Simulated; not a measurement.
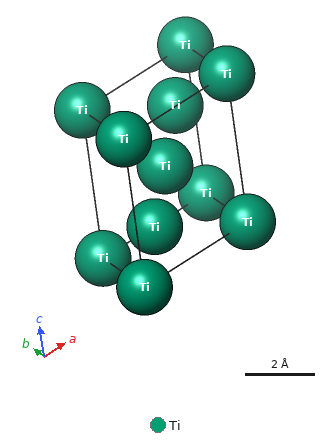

*The starting structure (spheres-only view of the cell of the calculation, seen slightly off an axis). An atom can appear more than once, as a periodic image.*

# Ti: geometry relaxation

- system: Ti (4 atoms in the cell)
- method: DFT r2SCAN, scalar-relativistic, plane waves, PAW, no spin polarisation

The structure derives from an entry of the Crystallography Open Database. It belongs to a series of runs on one base structure; here: 0 of 4 Ti sites taken by Si, cell and atoms relaxed.

Log
```
Engine: dft, x86_64-unknown-linux-gnu
Pseudopotentials: kind: paw
Pseudopotential: Ti, paw, valence charge 12, recommended cutoff 500 eV (meta_gga), Ti.paw
Functional definition: r2SCAN
  parameter k0 = 0.174
  parameter k1 = 0.065
  parameter a1 = 4.9479
  exchange = r2scan_x(k0 = k0, k1 = k1, a1 = a1)
  correlation = r2scan_c
Crystal: 4 atoms, lattice volume = 68.770 Å³
Basis set: ecut = 500 eV, 1807 PW (Γ), exchange–correlation on 144×144×144 points (64 copies of the dense FFT grid, shifted against one another)
Bands: 29, of which v1, the nominal top of the filled ones, is band 24 counted from 1 (23 counted from 0)
Symmetry: 192 space group operations
Space group: Im-3m (ITA 229), of the structure as read, at distance tolerance 4.1e-5 Å
k-points: 72 of 1728
Non-local potential: Ti, projectors of the file, l = 0: 3, l = 1: 2, l = 2: 3, l = 3: 1
PAW form: soft (Blöchl's): semilocal exchange-correlation on the pseudo side does not see the compensation charge
PAW frozen core: Ti, regenerated for the run's functional (the file was generated under x = pbe(κ = 0.804, μ = 0.2195149727645171), c = pbe(β = 0.06672455060314922))
PAW one-centre angular grid: Ti, 590 points (default); XC on 160 Gauss nodes
Initial density: superposition of atomic densities (neutral atoms: chi_scale 0, normalization atom), corrected by the library's trained network
Initial wavefunctions: pseudopotential atomic-orbital guess
Functional: x = r2scan, c = r2scan; τ floored in thin density (d = 2e-4 eV/Å³)
SCF iter   1: F=—  HF=-10016.869414 eV  |F-HF|=—  |Δ(HF+E_count)|=         —  Δρ=1.46e-2  dr2=1.27e-1  dr2_τ=2.77e-2  ethr=1.77e-3  ⟨swp⟩=4.1  Hψ=8160  notcnv=0
preconditioner: auto → Kerker (q_TF=auto, 2.570 Å⁻¹)  [metal: Δε(μ)=0.004 eV  Ē_g=2.506 eV  σ=0.100 eV  W_gap=0.02  n_scr=14 (ndim 8)  ℏωp=17.9 eV  f_vac=0.000  D(μ)=8.32/eV (n_scr^D=112)]
SCF iter   2: F=—  HF=-10016.954650 eV  |F-HF|=—  |Δ(HF+E_count)|=   8.52e-2  Δρ=4.84e-3  dr2=1.39e-2  dr2_τ=1.27e-3  ethr=2.64e-4  ⟨swp⟩=2.1  Hψ=4426  notcnv=0  defer=8
SCF iter   3: F=—  HF=-10016.954827 eV  |F-HF|=—  |Δ(HF+E_count)|=   1.77e-4  Δρ=1.73e-3  dr2=1.18e-3  dr2_τ=1.93e-4  ethr=2.90e-5  ⟨swp⟩=2.2  Hψ=2823  notcnv=0  defer=8
SCF iter   4: F=—  HF=-10016.956158 eV  |F-HF|=—  |Δ(HF+E_count)|=   1.33e-3  Δρ=4.89e-4  dr2=1.09e-4  dr2_τ=3.58e-6  ethr=2.46e-6  ⟨swp⟩=2.8  Hψ=3636  notcnv=0  defer=8
SCF iter   5: F=—  HF=-10016.956233 eV  |F-HF|=—  |Δ(HF+E_count)|=   7.47e-5  Δρ=8.90e-5  dr2=3.81e-6  dr2_τ=1.65e-7  ethr=2.28e-7  ⟨swp⟩=2.1  Hψ=2847  notcnv=0  defer=8
SCF iter   6: F=—  HF=-10016.956215 eV  |F-HF|=—  |Δ(HF+E_count)|=   1.79e-5  Δρ=2.12e-5  dr2=2.27e-7  dr2_τ=7.91e-9  ethr=7.93e-9  ⟨swp⟩=2.0  Hψ=2678  notcnv=0  defer=8
SCF iter   7: F=-10016.956215 eV  HF=-10016.956215 eV  |F-HF|=1.54e-9  |Δ(HF+E_count)|=   1.52e-7  Δρ=2.82e-6  dr2=3.92e-9  dr2_τ=1.29e-10  ethr=2.08e-10  ⟨swp⟩=5.1  Hψ=7216  notcnv=0
SCF 1 converged in 7 iterations: F = -10016.956215 eV  dr2 = 3.92e-9
  greatest PAW one-centre occupation: 1.000 electrons in one spin orbital (limit 2), on the Ti atom at site 3 (counted from 0), in its partial waves of l = 1
relax step   1: F+E_penalty+E_count = -10016.95621495 eV  Δ(F+E_penalty+E_count) = +0.000e0 eV  max|allowed force component| = 5.439e-27 eV/Å  Δτ_max = 0.0000 Å  P = +0.081 GPa  Ω = 68.770 Å³  (7 SCF iters, dr2 threshold 1.00e-7 eV, accepted)
Initial density: handed on by an earlier stage of this run
Initial wavefunctions: pseudopotential atomic-orbital guess (no wavefunctions were taken with the density)
iter 1 solved again at ethr=1.41e-8 eV; its pass at ethr=3.10e-3 eV (dr2=6.75e-6 eV) is discarded
SCF iter   1: F=—  HF=-10016.956213 eV  |F-HF|=—  |Δ(HF+E_count)|=         —  Δρ=2.84e-6  dr2=4.00e-9  dr2_τ=1.27e-10  ethr=1.41e-8  ⟨swp⟩=3.0  Hψ=12836  notcnv=0
preconditioner: auto → Kerker (q_TF=auto, 2.570 Å⁻¹)  [metal: Δε(μ)=0.011 eV  Ē_g=2.449 eV  σ=0.100 eV  W_gap=0.06  n_scr=14 (ndim 8)  ℏωp=17.9 eV  f_vac=0.000  D(μ)=8.53/eV (n_scr^D=136)]
SCF iter   2: F=—  HF=-10016.956215 eV  |F-HF|=—  |Δ(HF+E_count)|=   2.42e-6  Δρ=1.80e-6  dr2=1.25e-9  dr2_τ=3.56e-11  ethr=8.32e-12  ⟨swp⟩=2.1  Hψ=3781  notcnv=0
SCF iter   3: F=-10016.956215 eV  HF=-10016.956215 eV  |F-HF|=1.04e-10  |Δ(HF+E_count)|=   1.22e-9  Δρ=5.16e-7  dr2=8.92e-11  dr2_τ=5.69e-12  ethr=1.00e-12  ⟨swp⟩=2.4  Hψ=7096  notcnv=0
SCF 2 converged in 3 iterations: F = -10016.956215 eV  dr2 = 8.92e-11
relax step   2: F+E_penalty+E_count = -10016.95621495 eV  Δ(F+E_penalty+E_count) = -1.572e-9 eV  max|allowed force component| = 1.335e-27 eV/Å  Δτ_max = 0.0000 Å  P = +0.081 GPa  Ω = 68.770 Å³  stress off target by 8.14e-2 GPa  SCF on the basis re-selected at this cell (its energy is not comparable with the rows above)  (3 SCF iters)
```

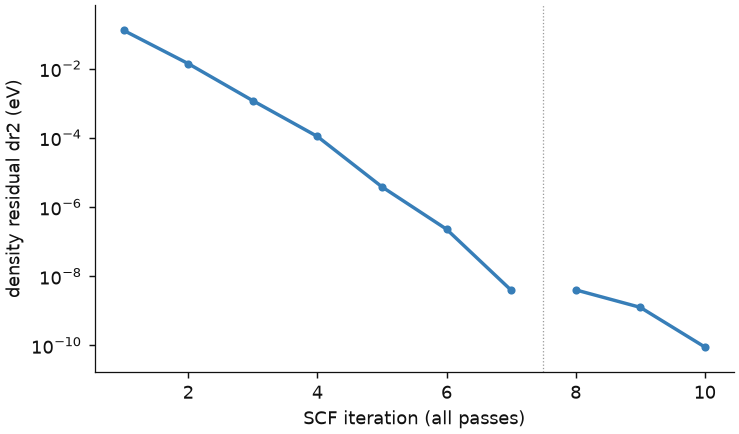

*Convergence of the self-consistent field: density residual dr2 against the SCF iteration. The dotted lines part the SCF passes of the relaxation: geometry steps, rejected trials and re-solves on a re-selected basis.*

The passes take 7 and 3 iterations.

```
basis re-selected at this cell: Δ(F+E_penalty+E_count) = -1.572e-9 eV, ΔP = -0.000 GPa vs the last step (what re-selecting the basis moved, of the pressure what is left beyond the Pulay correction that the steps carried, after the strain that the cell walked since its last selection, with what the two solves' SCF thresholds leave and, on support functions, any second-order correction that the steps lacked; it is no measure of the basis error at this ecutwfc). This SCF's stress stands 8.14e-2 GPa from its target on what of the cell is left free (relax.cell.stress_tol is 1.50e-1 GPa) and its largest allowed force component is 1.33e-27 eV/Å (relax.f_tol is 1.50e-2 eV/Å): within both
SCF converged after 3 iterations
Free energy (F): -10016.956215 eV
Harris-Foulkes:  -10016.956215 eV  (|F-HF|=1.04e-10)
Internal energy: -10016.913558 eV  (E = F + TS)
E sigma→0 (E₀):  -10016.934886 eV
Entropy (-TS):   -0.042657 eV (-10.664 meV/atom)
Fermi energy:    13.289354 eV
--- Per-component energies (eV) ---
  E_band       = -672.617140
  E_kinetic    = 1091.147323
  E_local      = -3216.307133  (includes V_loc(G=0)·N_el)
  E_nonlocal   = 30.314911
  E_hartree    = 1318.982970
  E_xc         = -371.297680
  E_vxc        = -530.846896  (∫ρ·V_xc dr)
  E_paw        = -4227.524851  (= ΣΔE_a)
  E_vpaw       = -721.487740  (= ΣTr[D̂ρ^β])
  E_aug_tail   = 0.000360  (compensation charges beyond the density's cutoff)
  E_vtau       = 36.596240  (kinetic-family band-sum trace: ∫τ·v_τ [+ j·A + Jᵃ·Aᵃ] dr)
  E_ewald      = -4641.215630
  E_core_change = -1.013829  (= ΣΔE_core)
  E_smearing   = -0.042657  (= −TS)
  E_closure    = 0.000000  (closes the sum)
  Σ components = -10016.956215   (vs F -10016.956215, Δ=0.00e0)
--- Forces (eV/Å), atoms counted from 1 ---
  atom   1  Ti     0.00000000     0.00000000    -0.00000000
  atom   2  Ti     0.00000000     0.00000000     0.00000000
  atom   3  Ti    -0.00000000     0.00000000     0.00000000
  atom   4  Ti    -0.00000000    -0.00000000     0.00000000
  max |Σ_I F_I| component: 1.65e-27 eV/Å
--- Stress (GPa, compression-positive) ---
        0.081440      -0.000000       0.000000
        0.000000       0.081440       0.000000
        0.000000       0.000000       0.081440
  P = ⅓ Tr σ = 0.0814 GPa (0.814 kbar)
--- Band table (eV; the first three rows and the last of 72) ---
  k-point 0: bands = ["-45.6209", "-45.4673", "-45.4673", "-45.3809", "-20.8869", "-20.8869", "-20.8869", "-20.7564", "-20.7564", "-20.7564", "-20.7564", "-20.7564", "-20.7564", "-20.4019", "-20.4019", "-20.4019", "6.9049", "10.9911", "10.9911", "12.6190", "12.6190", "12.6190", "12.6190", "12.6190", "12.6190", "14.4378", "14.4378", "14.4378", "16.2388"]
  k-point 1: bands = ["-45.6173", "-45.4682", "-45.4676", "-45.3834", "-20.8887", "-20.8887", "-20.8710", "-20.8450", "-20.8007", "-20.8007", "-20.7082", "-20.7082", "-20.6633", "-20.4228", "-20.4039", "-20.4039", "6.9993", "11.0408", "11.0408", "12.4729", "12.5804", "12.5804", "12.6414", "12.6755", "12.6755", "14.4032", "14.4032", "14.5163", "16.2139"]
  k-point 2: bands = ["-45.6069", "-45.4717", "-45.4675", "-45.3905", "-20.9160", "-20.8936", "-20.8936", "-20.8391", "-20.8391", "-20.8257", "-20.6586", "-20.6586", "-20.5800", "-20.4821", "-20.4102", "-20.4102", "7.2772", "11.1853", "11.1853", "12.3179", "12.4444", "12.5825", "12.5825", "12.7222", "12.7222", "14.2926", "14.2926", "14.7494", "16.1598"]
  k-point 71: bands = ["-45.4844", "-45.4844", "-45.4844", "-45.4844", "-20.9916", "-20.9916", "-20.9916", "-20.9916", "-20.6297", "-20.6297", "-20.6297", "-20.6297", "-20.4820", "-20.4820", "-20.4820", "-20.4820", "10.7117", "10.7117", "10.7117", "10.7117", "13.2001", "13.2001", "13.2001", "13.2001", "13.5644", "13.5644", "13.5644", "13.5644", "15.6315"]
--- Relaxed structure (1 steps of the walk, 1 accepted, 1 SCFs on fresh bases) ---
  F+E_penalty+E_count = -10016.95621495 eV   max|allowed force component| = 1.335e-27 eV/Å   (the final SCF, on the basis selected at the relaxed cell)
  cell:  # Å, volume = 68.7697 Å³
    - [0.0, -3.2517897444, 3.2517897444]
    - [3.2517897444, -3.2517897444, 0.0]
    - [3.2517897444, 0.0, 3.2517897444]
  atoms:
    - { symbol: Ti, position: [0.0, 0.0, 0.0] }
    - { symbol: Ti, position: [0.24999999999999997, 0.24999999999999997, 0.24999999999999997] }
    - { symbol: Ti, position: [0.49999999999999994, 0.49999999999999994, 0.49999999999999994] }
    - { symbol: Ti, position: [0.7499999999999999, 0.7499999999999999, 0.7499999999999999] }
```

Trajectory as extended XYZ (Å, eV, eV/Å), 2 frames, from step=1 to step=2
```
4
Lattice="0.0000 -3.2518 3.2518 3.2518 -3.2518 0.0000 3.2518 0.0000 3.2518" Properties=species:S:1:pos:R:3:forces:R:3 step=1 energy=-10016.95622 pressure_GPa=0.08
Ti    0.0000    0.0000    0.0000    0.0000   0.0000   0.0000
Ti    1.6259   -1.6259    1.6259    0.0000   0.0000   0.0000
Ti    3.2518   -3.2518    3.2518    0.0000   0.0000   0.0000
Ti    4.8777   -4.8777    4.8777    0.0000   0.0000   0.0000
4
Lattice="0.0000 -3.2518 3.2518 3.2518 -3.2518 0.0000 3.2518 0.0000 3.2518" Properties=species:S:1:pos:R:3:forces:R:3 step=2 energy=-10016.95622 pressure_GPa=0.08
Ti    0.0000    0.0000    0.0000    0.0000   0.0000   0.0000
Ti    1.6259   -1.6259    1.6259    0.0000   0.0000   0.0000
Ti    3.2518   -3.2518    3.2518    0.0000   0.0000   0.0000
Ti    4.8777   -4.8777    4.8777    0.0000   0.0000   0.0000
```

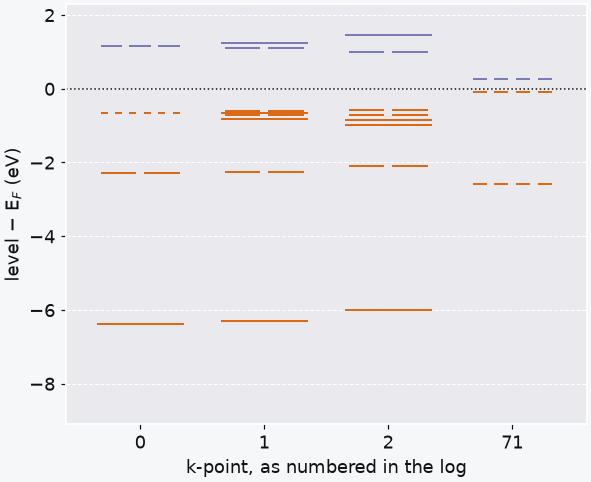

*Kohn–Sham levels near the Fermi level (dotted) at the few k-points that the log prints; levels within 0.02 eV of each other stand side by side.*

The system is metallic on the full mesh.

This output came from the following input.

Input file
```yaml
crystal:
  lattice:
    - [0.0, -3.2517897444, 3.2517897444]
    - [3.2517897444, -3.2517897444, 0.0]
    - [3.2517897444, 0.0, 3.2517897444]
  atoms:
    - { symbol: Ti, position: [0.0, 0.0, 0.0] }
    - { symbol: Ti, position: [0.25, 0.25, 0.25] }
    - { symbol: Ti, position: [0.5, 0.5, 0.5] }
    - { symbol: Ti, position: [0.75, 0.75, 0.75] }
basis:
  ecutwfc: 500
kpoints:
  mp_grid: { grid: [12, 12, 12] }
hamiltonian:
  xc: r2scan
scf:
  occupations: { method: gaussian, width: 0.1 }
output:
  forces: true
  stress: true
  eigenvalues: true
relax:
  adjacent_minimum: "off"
  f_tol: 0.015
  max_steps: 60
  cell: { stress_tol: 0.15 }
```

Run as:
```bash
dft run input.yaml --threads 1 --pin off --max-ram 2560MiB --backend cpu --events-out ev --progress --plain --runs-dir out
```

Key numbers

| quantity | value |
| --- | --- |
| outcome | converged |
| space group (tolerance 0.01 Å) | Im-3m (229) |
| electrons treated | 48 |
| free energy | −10016.9562 eV |
| Fermi energy | 13.289 eV |
| gap on the k-point mesh | none (metallic) |
| pressure | 0.08 GPa |
| final volume | 68.77 Å³ |
| largest force (length of the vector) at the end | under 0.001 eV/Å |
| final cell | a = 4.599 Å, b = 4.599 Å, c = 4.599 Å, α = 60.00°, β = 60.00°, γ = 60.00° |
| hardware | 1 thread of Intel Xeon @ 2.50GHz (Skylake/Cascade Lake), 189 GiB of memory available, shared host |
| wall time | 68 s |
| peak memory | 0.66 GiB |
